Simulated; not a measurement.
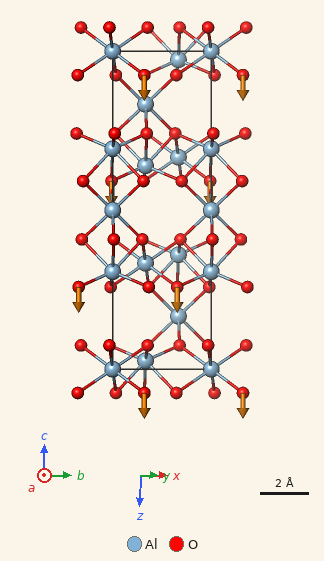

A scan of solid Al$_{2}$O$_{3}$ (R-3): O5 (one in each cell of 10 atoms) is moved along Cartesian [0 0 1], all else fixed. The picture shows the reference cell. The orange arrows give the direction of positive displacement. Style: ball-and-stick. Shown: the conventional cell (3 times the calculation's cell), along the a axis. Lengths and directions refer to the drawn axes.

These are results of an electronic-structure code, DFT r2SCAN, scalar-relativistic, plane waves, PAW, not measurements. Settings: plane-wave cutoff 500 eV; k-point mesh 6 × 6 × 6; occupations gaussian; smearing width 0.05 eV; no spin polarisation. Energies (free energies at the smearing named) are counted from the relaxed crystal.

The input:
```yaml
crystal:
  lattice:
    - [2.4009231773, 1.3861736427, 4.4684474776]
    - [-2.4009231773, 1.3861736427, 4.4684474776]
    - [0.0, -2.7723472854, 4.4684474776]
  atoms:
    - { symbol: Al, position: [0.0, 0.0, 0.0] }
    - { symbol: Al, position: [0.5, 0.5, 0.5] }
    - { symbol: Al, position: [0.6932529985, 0.6932529985, 0.6932529985] }
    - { symbol: Al, position: [0.3067470015, 0.3067470015, 0.3067470015] }
    - { symbol: O, position: [0.3962785789, 0.1076569691, 0.7205899655] }
    - { symbol: O, position: [0.8923430309, 0.2794100345, 0.6037214211] }
    - { symbol: O, position: [0.2794100345, 0.6037214211, 0.8923430309] }
    - { symbol: O, position: [0.7205899655, 0.3962785789, 0.1076569691] }
    - { symbol: O, position: [0.1076569691, 0.7205899655, 0.3962785789] }
    - { symbol: O, position: [0.6037214211, 0.8923430309, 0.2794100345] }
basis:
  ecutwfc: 500
kpoints:
  mp_grid: { grid: [6, 6, 6] }
hamiltonian:
  xc: r2scan
scf:
  occupations: { method: gaussian, width: 0.05 }
output:
  forces: true
  stress: true
  eigenvalues: true
  write_density: true
  write_potential: true
  elf: true
  volumetric_format: npy
```

Launched with:
```bash
dft run input.yaml --threads 2 --pin off --max-ram 5120MiB --backend cpu --events-out ev --progress --plain --runs-dir out
```

Q: Give the energy at each point (the displacement: −0.2000, −0.1333, −0.0667, 0.0000, 0.0667, 0.1000, 0.1333, 0.1667, 0.2000 Å).

A:
```
displacement (Å)  E − E(ref) (meV/cell)
         −0.2000                    337
         −0.1333                    148
         −0.0667                     37
          0.0000                      0
          0.0667                     36
          0.1000                     80
          0.1333                    141
          0.1667                    219
          0.2000                    314
```

Of the computed points the lowest is at the displacement 0.00 Å, 0 meV/cell. The end points stand at 337 meV/cell (−0.20 Å) and 314 meV/cell (0.20 Å). A fit over the points gives a curvature at zero of about 16 eV/Å². The well is nearly symmetric. At the highest point the shortest interatomic distance is 1.77 Å, against 1.83 Å in the reference. The distortion takes the space group from R-3 to P1.

Run times: 9 of the runs behind this (r2SCAN single point; inputs of 10 atoms) needed 9.8 to 62 s of wall time each (median 48 s), on 2 threads of Arm Neoverse V1 or Arm Neoverse V2. The hosts were shared, and the program was a development build.
